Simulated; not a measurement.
BP

Input

```
crystal:
  lattice:
    - [0.0, 2.2683155501, 2.3259307651]
    - [2.2683155501, 0.0, 2.3259307651]
    - [2.2683155501, 2.2683155501, 0.0]
  atoms:
    - { symbol: B, position: [0.0, 0.0, 0.0] }
    - { symbol: P, position: [0.25, 0.25, 0.25] }
kpoints:
  mp_grid: { grid: [6, 6, 6] }
  band_path:
    path:
      - [0.0, 0.0, 0.0]
      - [-0.5, -0.5, 0.0]
      - [-0.375, -0.375, 0.25]
      - [-0.375, 0.0, 0.375]
      - [0.0, 0.0, 0.5]
      - [-0.5, -0.25, 0.25]
      - [0.0, 0.408854, 0.408854]
    npoints: 1
hamiltonian:
  xc: hse06
scf:
  occupations: { method: fixed }
  n_extra_bands: 4
output:
  forces: true
  stress: true
  eigenvalues: true
  write_density: true
  write_potential: true
  elf: true
  volumetric_format: npy
```

Command:

```sh
dft run input.yaml --threads 4 --pin off --max-ram 3686MiB --backend cpu --events-out ev --progress --plain --runs-dir out
```

Below, planes, directions and counts refer to the conventional cell (a = 3.21 Å, b = 3.21 Å, c = 4.65 Å, α = 90.00°, β = 90.00°, γ = 90.00°).

Space group I-4m2; started from the measured structure prototype, which need not be the ambient phase; changed on purpose from its base cell (uniaxial z strain +2.5%); computed pressure about −5 GPa in this cell.

The calculation used DFT, HSE06, plane waves, PAW.

### Predict the valence pseudo-density and electron localisation function between the atoms.

B–P (1.98 Å): the density is about 0.89 e/Å³ at the midpoint; the ELF peaks at about 0.95 between the atoms (localised, covalent bonding).

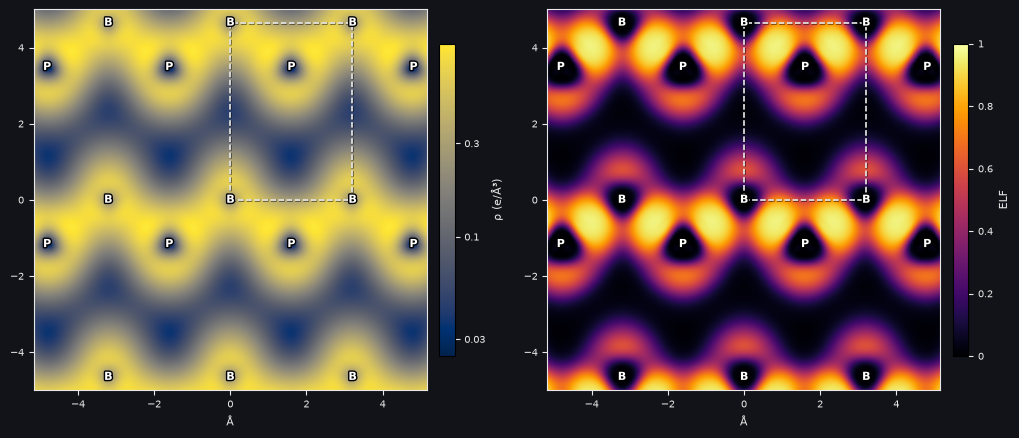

Computed valence pseudo-density and electron localisation function on the (100) plane of the conventional cell, in this order. 

Cost: the HSE06 single point behind this (2 atoms in its input) took 16 s on 4 threads of Arm Neoverse N1, with a peak memory of 0.67 GiB. The host was shared, and the program was a development build.
